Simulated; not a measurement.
# BaO2: short molecular dynamics

This session takes BaO2 and sets out to follow short trajectories in a supercell.

Method: DFT PBEsol, scalar-relativistic, plane waves, PAW.

**1. The system as given**

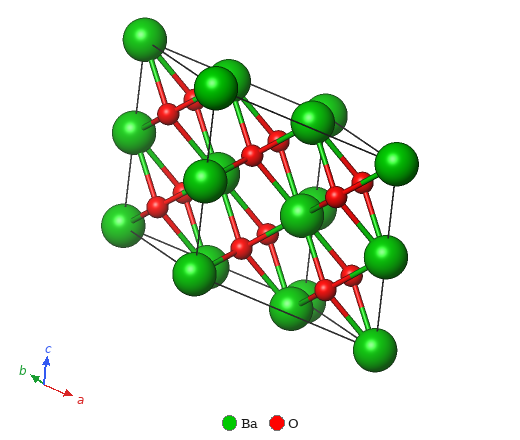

Start, viewed slightly off an axis; barium green, oxygen red. Atoms on the faces are drawn again on the opposite ones.

Structure file:

```cif
data_structure
_symmetry_space_group_name_H-M 'I4/mmm'
_symmetry_Int_Tables_number 139
_cell_length_a 3.8016
_cell_length_b 3.8016
_cell_length_c 6.7786
_cell_angle_alpha 90.000
_cell_angle_beta 90.000
_cell_angle_gamma 90.000
_cell_volume 97.97
loop_
_atom_site_label
_atom_site_type_symbol
_atom_site_symmetry_multiplicity
_atom_site_Wyckoff_symbol
_atom_site_fract_x
_atom_site_fract_y
_atom_site_fract_z
_atom_site_occupancy
Ba1 Ba 2 a 0.00000 0.00000 0.00000 1
O1 O 4 e 0.50000 0.50000 0.89070 1
```

No relaxation comes first: the listed cell is the starting point.

**2. Reference: the perfect supercell**

Contents of input.yaml:

```yaml
crystal:
  lattice:
    - [1.9008, -5.7024, 3.3893]
    - [1.9008, 5.7024, 3.3893]
    - [-7.6032, 0.0, 0.0]
  atoms:
    - { symbol: Ba, position: [0.0, 0.0, 0.5] }
    - { symbol: Ba, position: [0.6666666667, 0.3333333333, 0.5] }
    - { symbol: Ba, position: [0.0, 0.0, 0.0] }
    - { symbol: Ba, position: [0.6666666667, 0.3333333333, 0.0] }
    - { symbol: Ba, position: [0.3333333333, 0.6666666667, 0.5] }
    - { symbol: Ba, position: [0.3333333333, 0.6666666667, 0.0] }
    - { symbol: O, position: [0.3907, 0.3907, 0.69535] }
    - { symbol: O, position: [0.0573666667, 0.7240333333, 0.69535] }
    - { symbol: O, position: [0.3907, 0.3907, 0.19535] }
    - { symbol: O, position: [0.0573666667, 0.7240333333, 0.19535] }
    - { symbol: O, position: [0.7240333333, 0.0573666667, 0.69535] }
    - { symbol: O, position: [0.7240333333, 0.0573666667, 0.19535] }
    - { symbol: O, position: [0.6093, 0.6093, 0.80465] }
    - { symbol: O, position: [0.2759666667, 0.9426333333, 0.80465] }
    - { symbol: O, position: [0.6093, 0.6093, 0.30465] }
    - { symbol: O, position: [0.2759666667, 0.9426333333, 0.30465] }
    - { symbol: O, position: [0.9426333333, 0.2759666667, 0.80465] }
    - { symbol: O, position: [0.9426333333, 0.2759666667, 0.30465] }
  symmetry: { detect: false }
basis:
  ecutwfc: 420
kpoints:
  mp_grid: { grid: [2, 2, 2], shift: [0.5, 0.5, 0.5] }
hamiltonian:
  xc: pbesol
scf:
  occupations: { method: gaussian, width: 0.1 }
output:
  forces: true
  stress: true
  eigenvalues: true
```

Started as:

```
$ dft run input.yaml --threads 4 --pin off --max-ram 5120MiB --backend cpu --events-out ev --progress --plain --runs-dir out
```

Output:

```text
Warning: RAYON_NUM_THREADS=4 ignored (pool sized by the plan → 4); use --threads N
Engine: dft, x86_64-unknown-linux-gnu
Pseudopotentials: kind: paw
Pseudopotential: Ba, paw, valence charge 10, recommended cutoff 420 eV (normal), Ba.paw
Pseudopotential: O, paw, valence charge 6, recommended cutoff 420 eV (normal), O.paw
Functional definition: PBEsol
  exchange = pbesol_x
  correlation = pbesol_c
Crystal: 18 atoms, lattice volume = 293.896 Å³
Basis set: ecut = 420 eV, 5741 PW (Γ), exchange–correlation on 96×96×108 points (8 copies of the dense FFT grid, shifted against one another)
Bands: 84, of which v1, the nominal top of the filled ones, is band 66 counted from 1 (65 counted from 0)
Symmetry: 1 space group operations
k-points: 4 of 8 (time reversal used)
Non-local potential: Ba, projectors of the file, l = 0: 3, l = 1: 2, l = 2: 2, l = 3: 2
Non-local potential: O, projectors of the file, l = 0: 2, l = 1: 2, l = 2: 1
PAW form: soft (Blöchl's): semilocal exchange-correlation on the pseudo side does not see the compensation charge
PAW frozen core: Ba, regenerated for the run's functional, and the local potential with it (the file was generated under x = pbe(κ = 0.804, μ = 0.2195149727645171), c = pbe(β = 0.06672455060314922))
PAW frozen core: O, regenerated for the run's functional, and the local potential with it (the file was generated under x = pbe(κ = 0.804, μ = 0.2195149727645171), c = pbe(β = 0.06672455060314922))
PAW one-centre angular grid: Ba, 194 points (default); XC on 64 Gauss nodes
PAW one-centre angular grid: O, 110 points (default); XC on 64 Gauss nodes
Initial density: superposition of atomic densities (neutral atoms: chi_scale 0, normalization atom), corrected by the library's trained network
Initial wavefunctions: pseudopotential atomic-orbital guess
Functional: x = pbesol(κ = 0.804, μ = 0.12345679012345678), c = pbesol(β = 0.046)
SCF iter   1: F=—  HF=-41910.895219 eV  |F-HF|=—  |Δ(HF+E_count)|=         —  Δρ=1.49e-2  dr2=5.30e-1  ethr=1.77e-3  ⟨swp⟩=8.8  Hψ=1696  notcnv=0  defer=2
preconditioner: auto → Resta (q_TF=auto, 2.388 Å⁻¹)  ε∞=4.2  [insulator: Δε(μ)=2.591 eV  Ē_g=13.305 eV  σ=0.100 eV  W_gap=1.00  n_scr=66 (ndim 8)  ℏωp=23.7 eV  f_vac=0.008  D(μ)=0.00/eV (n_scr^D=0)  ε∞_Penn≈4.2]
SCF iter   2: F=—  HF=-41910.765010 eV  |F-HF|=—  |Δ(HF+E_count)|=   1.30e-1  Δρ=3.07e-3  dr2=2.78e-2  ethr=4.02e-4  ⟨swp⟩=3.0  Hψ=545  notcnv=0  defer=48
SCF iter   3: F=—  HF=-41910.764223 eV  |F-HF|=—  |Δ(HF+E_count)|=   7.87e-4  Δρ=1.16e-3  dr2=2.63e-3  ethr=2.10e-5  ⟨swp⟩=2.0  Hψ=408  notcnv=0  defer=16
automatic band count: iteration 3 solves 76 bands in place of 84: the levels show a gap, and the empty bands left out lie too high to hold charge; the band table lists the bands solved (type scf.n_extra_bands for more)
SCF iter   4: F=—  HF=-41910.765720 eV  |F-HF|=—  |Δ(HF+E_count)|=   1.50e-3  Δρ=1.21e-4  dr2=5.01e-5  ethr=1.99e-6  ⟨swp⟩=3.0  Hψ=582  notcnv=0  defer=16
SCF iter   5: F=—  HF=-41910.765592 eV  |F-HF|=—  |Δ(HF+E_count)|=   1.27e-4  Δρ=3.03e-5  dr2=2.14e-6  ethr=3.80e-8  ⟨swp⟩=2.0  Hψ=508  notcnv=0  defer=16
SCF iter   6: F=—  HF=-41910.765594 eV  |F-HF|=—  |Δ(HF+E_count)|=   1.44e-6  Δρ=7.22e-6  dr2=1.21e-7  ethr=7.58e-11  ⟨swp⟩=12.0  Hψ=1613  notcnv=0
SCF iter   7: F=-41910.765594 eV  HF=-41910.765594 eV  |F-HF|=1.71e-9  |Δ(HF+E_count)|=   7.18e-8  Δρ=1.44e-6  dr2=4.00e-9  ethr=7.58e-11  ⟨swp⟩=4.0  Hψ=944  notcnv=0
SCF 1 converged in 7 iterations: F = -41910.765594 eV  dr2 = 4.00e-9
SCF converged after 7 iterations
Free energy (F): -41910.765594 eV
Harris-Foulkes:  -41910.765594 eV  (|F-HF|=1.71e-9)
Internal energy: -41910.765594 eV  (E = F + TS)
E sigma→0 (E₀):  -41910.765594 eV
Fermi energy:    9.987624 eV
--- Per-component energies (eV) ---
  E_band       = -173.471210
  E_kinetic    = 3102.104207
  E_local      = -5716.194558  (includes V_loc(G=0)·N_el)
  E_nonlocal   = 931.397279
  E_hartree    = 2045.691100
  E_xc         = -1880.812566
  E_vxc        = -1942.405124  (∫ρ·V_xc dr)
  E_paw        = -32662.392706  (= ΣΔE_a)
  E_vpaw       = -639.783795  (= ΣTr[D̂ρ^β])
  E_aug_tail   = 0.028725  (compensation charges beyond the density's cutoff)
  E_ewald      = -7731.919128
  E_core_change = 1.332054  (= ΣΔE_core)
  E_smearing   = -0.000000  (= −TS)
  E_closure    = -0.000000  (closes the sum)
  Σ components = -41910.765594   (vs F -41910.765594, Δ=0.00e0)
--- Forces (eV/Å), atoms counted from 1 ---
  atom   1  Ba     0.00000220     0.00000193     0.00000252
  atom   2  Ba    -0.00000039    -0.00000457    -0.00000060
  atom   3  Ba    -0.00000223     0.00000212     0.00000222
  atom   4  Ba     0.00000030    -0.00000472    -0.00000045
  atom   5  Ba     0.00000199     0.00000253     0.00000013
  atom   6  Ba    -0.00000198     0.00000249    -0.00000049
  atom   7  O     -0.00033969     0.00000038     0.26428907
  atom   8  O     -0.00033921     0.00000005     0.26428091
  atom   9  O     -0.00034015    -0.00000069     0.26428532
  atom  10  O     -0.00033971     0.00000007     0.26430557
  atom  11  O     -0.00033959    -0.00000036     0.26430291
  atom  12  O     -0.00033970     0.00000020     0.26430350
  atom  13  O      0.00033990     0.00000039    -0.26427581
  atom  14  O      0.00033999    -0.00000009    -0.26427891
  atom  15  O      0.00033945    -0.00000058    -0.26427075
  atom  16  O      0.00033962    -0.00000017    -0.26430445
  atom  17  O      0.00033965    -0.00000029    -0.26430391
  atom  18  O      0.00033918     0.00000027    -0.26429999
  max |Σ_I F_I| component: 3.68e-5 eV/Å
--- Stress (GPa, compression-positive) ---
       -1.582686      -0.000000       0.006008
       -0.000000      -1.568812       0.000000
        0.006008       0.000000      -2.101367
  P = ⅓ Tr σ = -1.7510 GPa (-17.510 kbar)
--- Band table (eV) ---
  k-point 0: bands = ["-17.3348", "-17.2686", "-17.2503", "-17.2503", "-17.1190", "-17.1190", "-12.3033", "-12.3001", "-12.3001", "-12.2952", "-12.2952", "-12.1390", "-6.2685", "-6.1657", "-6.1657", "-5.8804", "-5.7643", "-5.7643", "-3.3250", "-3.3250", "-2.6662", "-2.6662", "-2.6463", "-2.6462", "-2.5719", "-2.5719", "-2.4052", "-2.4052", "-2.3301", "-2.2185", "-2.2051", "-2.1432", "-2.1432", "-1.9777", "-1.9098", "-1.9098", "2.7439", "3.0680", "3.0680", "3.4574", "3.4574", "3.7030", "4.0104", "4.0104", "4.0662", "4.1776", "4.6840", "4.6840", "4.7157", "4.7157", "4.8996", "4.9398", "5.3444", "5.3444", "7.0382", "7.0382", "7.6760", "7.6761", "7.7638", "7.9501", "8.2470", "8.2470", "8.3218", "8.3390", "8.3970", "8.3970", "11.4072", "11.9449", "12.0736", "12.0736", "13.0941", "13.0941", "13.1566", "13.6825", "13.6825", "13.9749"]
  k-point 1: bands = ["-17.4070", "-17.2119", "-17.2119", "-17.1915", "-17.1587", "-17.1587", "-12.3564", "-12.3266", "-12.3266", "-12.2687", "-12.2687", "-12.0907", "-6.3372", "-6.0266", "-6.0266", "-5.9342", "-5.9341", "-5.7816", "-2.9810", "-2.9810", "-2.9410", "-2.9410", "-2.6893", "-2.6893", "-2.5679", "-2.5143", "-2.4389", "-2.4389", "-2.3015", "-2.2288", "-2.1425", "-2.1425", "-2.0902", "-2.0552", "-2.0552", "-1.9068", "2.8908", "2.8908", "3.1106", "3.3431", "3.6482", "3.6482", "4.0111", "4.0111", "4.1001", "4.2188", "4.6974", "4.6974", "4.7335", "4.7335", "4.8779", "4.9192", "5.3625", "5.3625", "6.6305", "6.6305", "7.8854", "7.9160", "8.1588", "8.1588", "8.2134", "8.2134", "8.2787", "8.3870", "8.4384", "8.4384", "11.8325", "11.9762", "11.9762", "12.1317", "12.8738", "13.2185", "13.2185", "13.4016", "13.4183", "13.4183"]
  k-point 2: bands = ["-17.4029", "-17.2492", "-17.2123", "-17.1843", "-17.1838", "-17.1055", "-12.3614", "-12.3451", "-12.3259", "-12.2883", "-12.2096", "-12.1068", "-6.6228", "-6.0825", "-5.9637", "-5.8067", "-5.7731", "-5.6967", "-3.2781", "-3.1188", "-2.7990", "-2.7043", "-2.6813", "-2.6364", "-2.6065", "-2.4769", "-2.4696", "-2.3934", "-2.2874", "-2.2671", "-2.2500", "-2.2078", "-2.2003", "-2.0714", "-2.0605", "-1.6684", "2.5467", "2.9437", "3.2881", "3.4958", "3.5977", "3.6305", "4.0745", "4.0820", "4.2022", "4.2642", "4.3382", "4.4006", "4.7633", "4.7788", "5.1220", "5.1430", "5.2138", "5.2322", "7.1541", "7.2886", "7.5727", "7.5806", "7.8850", "7.9034", "8.0065", "8.1386", "8.2570", "8.3994", "8.4508", "8.5656", "11.7767", "12.0234", "12.0889", "12.2636", "12.7938", "12.8088", "13.0472", "13.3133", "13.8792", "14.0248"]
  k-point 3: bands = ["-17.4029", "-17.2492", "-17.2123", "-17.1843", "-17.1838", "-17.1055", "-12.3614", "-12.3451", "-12.3259", "-12.2883", "-12.2096", "-12.1068", "-6.6228", "-6.0825", "-5.9637", "-5.8067", "-5.7731", "-5.6967", "-3.2781", "-3.1188", "-2.7990", "-2.7043", "-2.6813", "-2.6364", "-2.6065", "-2.4769", "-2.4696", "-2.3934", "-2.2874", "-2.2671", "-2.2500", "-2.2078", "-2.2003", "-2.0714", "-2.0605", "-1.6684", "2.5467", "2.9437", "3.2881", "3.4958", "3.5977", "3.6305", "4.0745", "4.0820", "4.2022", "4.2642", "4.3382", "4.4006", "4.7633", "4.7788", "5.1220", "5.1430", "5.2138", "5.2322", "7.1541", "7.2886", "7.5727", "7.5806", "7.8850", "7.9034", "8.0065", "8.1386", "8.2570", "8.3994", "8.4508", "8.5656", "11.7767", "12.0234", "12.0889", "12.2636", "12.7938", "12.8088", "13.0472", "13.3133", "13.8792", "14.0248"]
```

Wall time 4.4 s (4 threads of Intel Xeon Platinum 8259CL at 2.50GHz (Skylake/Cascade Lake), shared host); peak memory 0.84 GiB.

(Continued in part 2 of 2.)
